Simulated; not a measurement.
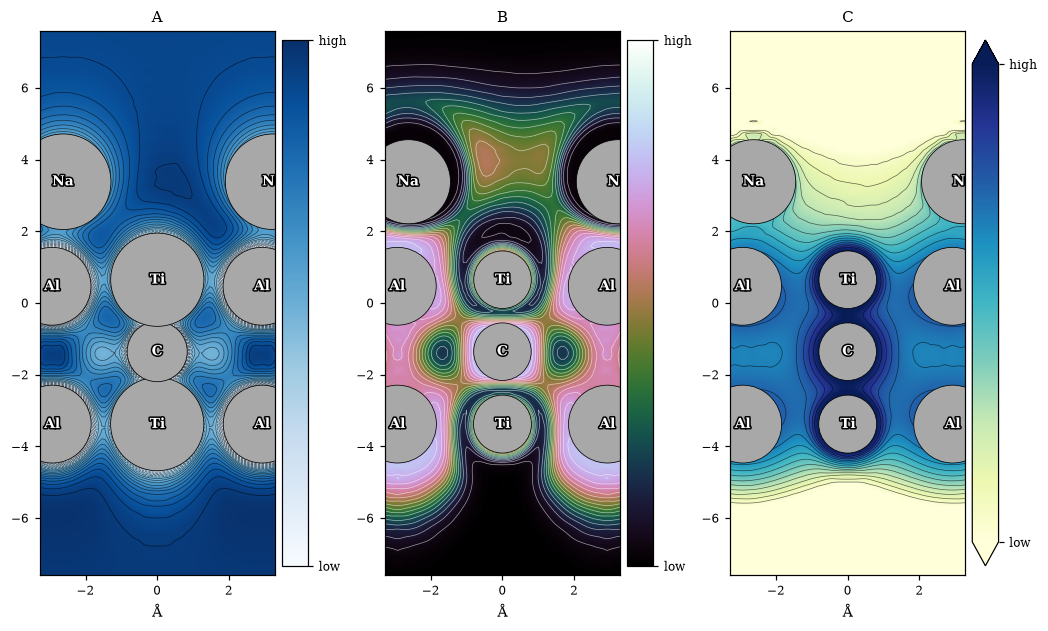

NaTi4Al2C (slab): 3 fields on the (110) plane of the calculation cell, a cut from vacuum to vacuum, with unlabelled colour scales. Grey discs cover the atomic cores.

Relaxed with some atoms held in place (force components of up to 0.4 eV/Å remain on those); computed without spin polarisation.

All numbers below come from an electronic-structure code, DFT PBEsol, scalar-relativistic, plane waves, PAW.

The panels show electron localisation function, electrostatic potential energy of an electron and valence pseudo-density in some order. Assign them.

Answer. Panel A: electrostatic potential energy of an electron (low next to the atoms, rising into the space between them). Panel B: electron localisation function. Panel C: valence pseudo-density. From the grid: Na–Al (2.93 Å): ρ is about 0.11 e/Å³ halfway, with its minimum of 0.08 e/Å³ about 1.2 Å from Na; the ELF peaks at about 0.75 in the valence shell of Al, 1.1 Å from its nucleus, and is about 0.55 at the midpoint.

The PBEsol relaxation behind this (8 atoms in its input) took 5 min of wall time on one thread of Intel Xeon Platinum 8259CL (Skylake/Cascade Lake), with a peak memory of 0.7 GiB. The host was shared with other jobs. The program was a development build.
